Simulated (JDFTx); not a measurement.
## Geometry relaxation of Na$_{2}$S (part 2 of 2)

Na$_{2}$S (3 atoms in the cell); Kohn-Sham DFT of a periodic cell, r2SCAN, SG15-PBE-1.2, no spin polarisation (JDFTx 1.7.0 (patched build)); cutoff 1088.45 eV, 4×4×4 k-mesh, fermi-dirac of 0.05 eV. The structure derives from an entry of the Crystallography Open Database.

Geometry of the input (Å; fractional positions):
```
0.0000  3.2735  3.2735
3.2735  0.0000  3.2735
3.2735  3.2735  0.0000
S  0.0000  0.0000  0.0000
Na 0.7500  0.7500  0.7500
Na 0.2500  0.2500  0.2500
```

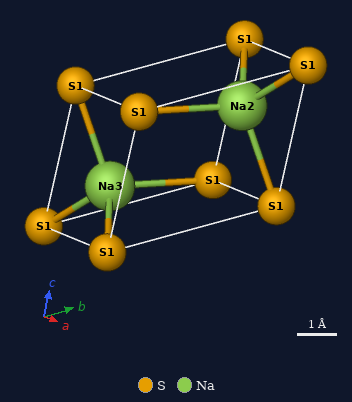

The geometry at step 2 of the log (ball-and-stick view of the cell of the calculation, seen slightly off an axis; atoms are numbered from 1 in the order of the input).

## Log, continued
```
-------- Electronic minimization -----------
Will mix electronic and kinetic density at each iteration.
	FillingsUpdate:  mu: +0.128753132  nElectrons: 24.000000
	FillingsUpdate:  mu: +0.128953952  nElectrons: 24.000000
SCF: Cycle:  0   F: -95.670339454401301   dF: -2.793e-06   |Residual|: 8.794e-03   |deigs|: 6.467e-07
	FillingsUpdate:  mu: +0.128935351  nElectrons: 24.000000
SCF: Cycle:  1   F: -95.670340191091583   dF: -7.367e-07   |Residual|: 4.142e-03   |deigs|: 2.209e-04
	FillingsUpdate:  mu: +0.128887968  nElectrons: 24.000000
SCF: Cycle:  2   F: -95.670340343460182   dF: -1.524e-07   |Residual|: 7.794e-04   |deigs|: 1.772e-04
	FillingsUpdate:  mu: +0.128901876  nElectrons: 24.000000
SCF: Cycle:  3   F: -95.670340360174947   dF: -1.671e-08   |Residual|: 2.455e-04   |deigs|: 3.423e-05
	FillingsUpdate:  mu: +0.128903805  nElectrons: 24.000000
SCF: Cycle:  4   F: -95.670340363215843   dF: -3.041e-09   |Residual|: 1.590e-04   |deigs|: 4.706e-06
	FillingsUpdate:  mu: +0.128902885  nElectrons: 24.000000
SCF: Cycle:  5   F: -95.670340363795447   dF: -5.796e-10   |Residual|: 2.397e-05   |deigs|: 8.266e-06
	FillingsUpdate:  mu: +0.128902377  nElectrons: 24.000000
SCF: Cycle:  6   F: -95.670340364042360   dF: -2.469e-10   |Residual|: 6.344e-05   |deigs|: 3.099e-06
SCF: Converged (|Delta E|<1.000000e-09 for 2 iters).

Setting wave functions to eigenvectors of Hamiltonian
# Lattice vectors:
R =
[            0      6.18426      6.18426  ]
[      6.18426            0      6.18426  ]
[      6.18426      6.18426            0  ]
unit cell volume = 473.035

# Strain tensor in Cartesian coordinates:
[ -0.000284415            0            0  ]
[            0 -0.000284415            0  ]
[            0            0 -0.000284415  ]

# Stress tensor in Cartesian coordinates [Eh/a0^3]:
[  4.51257e-06            0            0  ]
[            0  4.51257e-06            0  ]
[            0            0  4.51257e-06  ]

# Ionic positions in lattice coordinates:
ion S   0.000000000000000  -0.000000000000000  -0.000000000000000 1
ion Na   0.750000000000000   0.750000000000000   0.750000000000000 1
ion Na   0.250000000000000   0.250000000000000   0.250000000000000 1

# Forces in Cartesian coordinates:
force S   0.000000000000000  -0.000000000000000   0.000000000000000 1
force Na  -0.000000000000000  -0.000000000000000   0.000000000000000 1
force Na  -0.000000000000000  -0.000000000000000   0.000000000000000 1

# Energy components:
   Eewald =      -50.8370352925139244
       EH =       33.1231335519692749
     Eloc =      -86.6774796258841604
      Enl =      -23.7551934239513969
      Exc =      -15.0588017935332577
       KE =       47.5350362198711167
-------------------------------------
     Etot =      -95.6703403640423602
       TS =        0.0000000000000011
-------------------------------------
        F =      -95.6703403640423602

LatticeMinimize: Iter:   1  F: -95.670340364042360  |grad|_K:  4.744e-04  alpha:  7.000e+00  linmin: -1.000e+00

-------- Electronic minimization -----------
Will mix electronic and kinetic density at each iteration.
	FillingsUpdate:  mu: +0.128902377  nElectrons: 24.000000
	FillingsUpdate:  mu: +0.131205589  nElectrons: 24.000000
SCF: Cycle:  0   F: -95.670257768027284   dF: -3.646e-04   |Residual|: 9.925e-02   |deigs|: 2.236e-05
	FillingsUpdate:  mu: +0.130674325  nElectrons: 24.000000
SCF: Cycle:  1   F: -95.670325795356987   dF: -6.803e-05   |Residual|: 4.420e-02   |deigs|: 2.401e-03
	FillingsUpdate:  mu: +0.130440633  nElectrons: 24.000000
[... 7 further cycles ...]
SCF: Cycle:  9   F: -95.670344295945227   dF: -3.113e-10   |Residual|: 1.708e-05   |deigs|: 3.611e-06
	FillingsUpdate:  mu: +0.130503032  nElectrons: 24.000000
SCF: Cycle: 10   F: -95.670344296063945   dF: -1.187e-10   |Residual|: 1.845e-05   |deigs|: 9.244e-07
SCF: Converged (|Delta E|<1.000000e-09 for 2 iters).

Setting wave functions to eigenvectors of Hamiltonian
# Lattice vectors:
R =
[            0      6.17319      6.17319  ]
[      6.17319            0      6.17319  ]
[      6.17319      6.17319            0  ]
unit cell volume = 470.499

# Strain tensor in Cartesian coordinates:
[  -0.00207393            0            0  ]
[            0  -0.00207393            0  ]
[            0            0  -0.00207393  ]

# Stress tensor in Cartesian coordinates [Eh/a0^3]:
[ -1.24273e-06            0            0  ]
[            0 -1.24273e-06            0  ]
[            0            0 -1.24273e-06  ]

# Ionic positions in lattice coordinates:
ion S  -0.000000000000000  -0.000000000000000  -0.000000000000000 1
ion Na   0.750000000000000   0.750000000000000   0.750000000000000 1
ion Na   0.250000000000000   0.250000000000000   0.250000000000000 1

# Forces in Cartesian coordinates:
force S   0.000000000000000   0.000000000000000  -0.000000000000000 1
force Na  -0.000000000000000   0.000000000000000  -0.000000000000000 1
force Na  -0.000000000000000  -0.000000000000000   0.000000000000000 1

# Energy components:
   Eewald =      -50.9281981971632831
       EH =       33.0678838236404147
     Eloc =      -86.5342465478863687
      Enl =      -23.7553240269824357
      Exc =      -15.0606552309058852
       KE =       47.5401958832336149
-------------------------------------
     Etot =      -95.6703442960639450
       TS =        0.0000000000000009
-------------------------------------
        F =      -95.6703442960639450

LatticeMinimize: Iter:   2  F: -95.670344296063945  |grad|_K:  1.299e-04  alpha:  1.000e+00  linmin:  1.000e+00

-------- Electronic minimization -----------
Will mix electronic and kinetic density at each iteration.
	FillingsUpdate:  mu: +0.130503032  nElectrons: 24.000000
	FillingsUpdate:  mu: +0.130040151  nElectrons: 24.000000
SCF: Cycle:  0   F: -95.670340893152783   dF: -1.585e-05   |Residual|: 2.063e-02   |deigs|: 1.245e-06
	FillingsUpdate:  mu: +0.130117959  nElectrons: 24.000000
SCF: Cycle:  1   F: -95.670343852171470   dF: -2.959e-06   |Residual|: 9.213e-03   |deigs|: 5.008e-04
	FillingsUpdate:  mu: +0.130154377  nElectrons: 24.000000
[... 4 further cycles ...]
SCF: Cycle:  6   F: -95.670344655864824   dF: -7.357e-10   |Residual|: 1.054e-04   |deigs|: 9.006e-06
	FillingsUpdate:  mu: +0.130143272  nElectrons: 24.000000
SCF: Cycle:  7   F: -95.670344656126844   dF: -2.620e-10   |Residual|: 8.765e-06   |deigs|: 5.261e-06
SCF: Converged (|Delta E|<1.000000e-09 for 2 iters).

Setting wave functions to eigenvectors of Hamiltonian
# Lattice vectors:
R =
[            0       6.1755       6.1755  ]
[       6.1755            0       6.1755  ]
[       6.1755       6.1755            0  ]
unit cell volume = 471.028

# Strain tensor in Cartesian coordinates:
[  -0.00170027            0            0  ]
[            0  -0.00170027            0  ]
[            0            0  -0.00170027  ]

# Stress tensor in Cartesian coordinates [Eh/a0^3]:
[ -6.89927e-08            0            0  ]
[            0 -6.89927e-08            0  ]
[            0            0 -6.89927e-08  ]

# Ionic positions in lattice coordinates:
ion S  -0.000000000000000   0.000000000000000  -0.000000000000000 1
ion Na   0.750000000000000   0.750000000000000   0.750000000000000 1
ion Na   0.250000000000000   0.250000000000000   0.250000000000000 1

# Forces in Cartesian coordinates:
force S  -0.000000000000000   0.000000000000000  -0.000000000000000 1
force Na  -0.000000000000000   0.000000000000000  -0.000000000000000 1
force Na   0.000000000000000   0.000000000000000  -0.000000000000000 1

# Energy components:
   Eewald =      -50.9091358856677942
       EH =       33.0794148450180359
     Eloc =      -86.5641755587546697
      Enl =      -23.7552667091300300
      Exc =      -15.0602641226656733
       KE =       47.5390827750733038
-------------------------------------
     Etot =      -95.6703446561268436
       TS =        0.0000000000000009
-------------------------------------
        F =      -95.6703446561268436

LatticeMinimize: Iter:   3  F: -95.670344656126844  |grad|_K:  7.222e-06  alpha:  1.000e+00  linmin: -1.000e+00

-------- Electronic minimization -----------
Will mix electronic and kinetic density at each iteration.
	FillingsUpdate:  mu: +0.130143272  nElectrons: 24.000000
	FillingsUpdate:  mu: +0.130116893  nElectrons: 24.000000
SCF: Cycle:  0   F: -95.670344643098900   dF: -4.776e-08   |Residual|: 1.131e-03   |deigs|: 1.410e-07
	FillingsUpdate:  mu: +0.130119166  nElectrons: 24.000000
SCF: Cycle:  1   F: -95.670344654600683   dF: -1.150e-08   |Residual|: 5.418e-04   |deigs|: 2.833e-05
	FillingsUpdate:  mu: +0.130121380  nElectrons: 24.000000
SCF: Cycle:  2   F: -95.670344657442627   dF: -2.842e-09   |Residual|: 1.038e-04   |deigs|: 2.355e-05
	FillingsUpdate:  mu: +0.130120912  nElectrons: 24.000000
SCF: Cycle:  3   F: -95.670344657808428   dF: -3.658e-10   |Residual|: 3.202e-05   |deigs|: 4.630e-06
	FillingsUpdate:  mu: +0.130120746  nElectrons: 24.000000
SCF: Cycle:  4   F: -95.670344657877109   dF: -6.868e-11   |Residual|: 2.351e-05   |deigs|: 7.568e-07
SCF: Converged (|Delta E|<1.000000e-09 for 2 iters).

Setting wave functions to eigenvectors of Hamiltonian
# Lattice vectors:
R =
[            0      6.17563      6.17563  ]
[      6.17563            0      6.17563  ]
[      6.17563      6.17563            0  ]
unit cell volume = 471.058

# Strain tensor in Cartesian coordinates:
[  -0.00167923            0            0  ]
[            0  -0.00167923            0  ]
[            0            0  -0.00167923  ]

# Stress tensor in Cartesian coordinates [Eh/a0^3]:
[  4.45637e-08            0            0  ]
[            0  4.45637e-08            0  ]
[            0            0  4.45637e-08  ]

# Ionic positions in lattice coordinates:
ion S   0.000000000000000  -0.000000000000000  -0.000000000000000 1
ion Na   0.750000000000000   0.750000000000000   0.750000000000000 1
ion Na   0.250000000000000   0.250000000000000   0.250000000000000 1

# Forces in Cartesian coordinates:
force S   0.000000000000000   0.000000000000000  -0.000000000000000 1
force Na  -0.000000000000000  -0.000000000000000   0.000000000000000 1
force Na   0.000000000000000   0.000000000000000  -0.000000000000000 1

# Energy components:
   Eewald =      -50.9080628974550251
       EH =       33.0800729252755445
     Eloc =      -86.5658634534853064
      Enl =      -23.7552826838051132
      Exc =      -15.0602427909159218
       KE =       47.5390342425087411
-------------------------------------
     Etot =      -95.6703446578771093
       TS =        0.0000000000000009
-------------------------------------
        F =      -95.6703446578771093

LatticeMinimize: Iter:   4  F: -95.670344657877109  |grad|_K:  4.665e-06  alpha:  1.000e+00  linmin:  1.000e+00
LatticeMinimize: Converged (|Delta F|<1.000000e-06 for 2 iters).

Dumping 'run.eigStats' ...
	eMin: -1.868528 at state 0 ( [ +0.000000 +0.000000 +0.000000 ] spin 0 )
	HOMO: +0.072701 at state 0 ( [ +0.000000 +0.000000 +0.000000 ] spin 0 )
	mu  : +0.130121
	LUMO: +0.183303 at state 0 ( [ +0.000000 +0.000000 +0.000000 ] spin 0 )
	eMax: +0.531864 at state 6 ( [ +0.000000 +0.500000 +0.500000 ] spin 0 )
	HOMO-LUMO gap: +0.110603
	Optical gap  : +0.110603 at state 0 ( [ +0.000000 +0.000000 +0.000000 ] spin 0 )
Done!
```

## Trajectory as extended XYZ (Å, eV, eV/Å), 5 frames, from step=0 to step=4
```
3
Lattice="0.0000 3.2735 3.2735 3.2735 0.0000 3.2735 3.2735 3.2735 0.0000" Properties=species:S:1:pos:R:3:forces:R:3 step=0 energy=-2603.32253
S     0.0000    0.0000    0.0000    0.0000   0.0000   0.0000
Na    4.9103    4.9103    4.9103    0.0000   0.0000   0.0000
Na    1.6368    1.6368    1.6368    0.0000   0.0000   0.0000
3
Lattice="0.0000 3.2726 3.2726 3.2726 0.0000 3.2726 3.2726 3.2726 0.0000" Properties=species:S:1:pos:R:3:forces:R:3 step=1 energy=-2603.32258
S     0.0000    0.0000    0.0000    0.0000   0.0000   0.0000
Na    4.9089    4.9089    4.9089    0.0000   0.0000   0.0000
Na    1.6363    1.6363    1.6363    0.0000   0.0000   0.0000
3
Lattice="0.0000 3.2667 3.2667 3.2667 0.0000 3.2667 3.2667 3.2667 0.0000" Properties=species:S:1:pos:R:3:forces:R:3 step=2 energy=-2603.32269
S     0.0000    0.0000    0.0000    0.0000   0.0000   0.0000
Na    4.9001    4.9001    4.9001    0.0000   0.0000   0.0000
Na    1.6334    1.6334    1.6334    0.0000   0.0000   0.0000
3
Lattice="0.0000 3.2679 3.2679 3.2679 0.0000 3.2679 3.2679 3.2679 0.0000" Properties=species:S:1:pos:R:3:forces:R:3 step=3 energy=-2603.32270
S     0.0000    0.0000    0.0000    0.0000   0.0000   0.0000
Na    4.9019    4.9019    4.9019    0.0000   0.0000   0.0000
Na    1.6340    1.6340    1.6340    0.0000   0.0000   0.0000
3
Lattice="0.0000 3.2680 3.2680 3.2680 0.0000 3.2680 3.2680 3.2680 0.0000" Properties=species:S:1:pos:R:3:forces:R:3 step=4 energy=-2603.32270
S     0.0000    0.0000    0.0000    0.0000   0.0000   0.0000
Na    4.9020    4.9020    4.9020    0.0000   0.0000   0.0000
Na    1.6340    1.6340    1.6340    0.0000   0.0000   0.0000
```

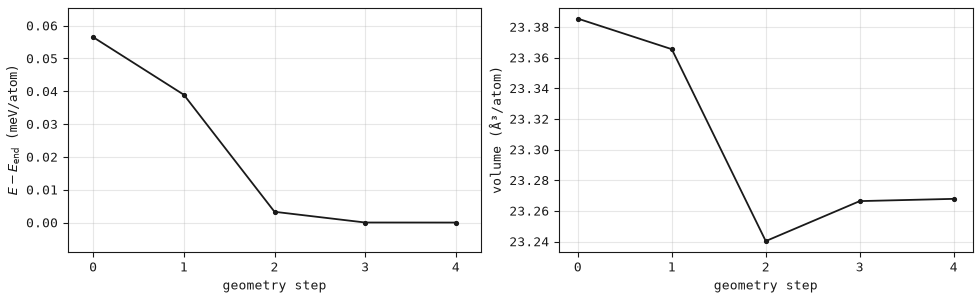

Progress of the relaxation, step by step (steps are counted from 0). The atoms keep their places relative to the cell (all moves are under 0.005 Å). The energy falls by 0.1 meV per atom in 4 geometry steps. All forces vanish by symmetry, so only the cell relaxes.

## Key numbers

| quantity | value |
| --- | --- |
| outcome | converged |
| space group (tolerance 0.01 Å) | Fm-3m (225) |
| electrons treated | 24 |
| free energy | −2603.3227 eV |
| gap on the k-point mesh | 3.01 eV |
| pressure | 0.00 GPa |
| final volume | 69.80 Å³ |
| largest force (length of the vector) at the end | under 0.001 eV/Å |
| final cell | a = 4.622 Å, b = 4.622 Å, c = 4.622 Å, α = 60.00°, β = 60.00°, γ = 60.00° |

## Notes

Points of doubt noted for this run: coarse mesh; metagga forces on grid.

Hardware used: 2 threads of AMD EPYC 9R45 (Zen 5). The host was shared with other jobs.
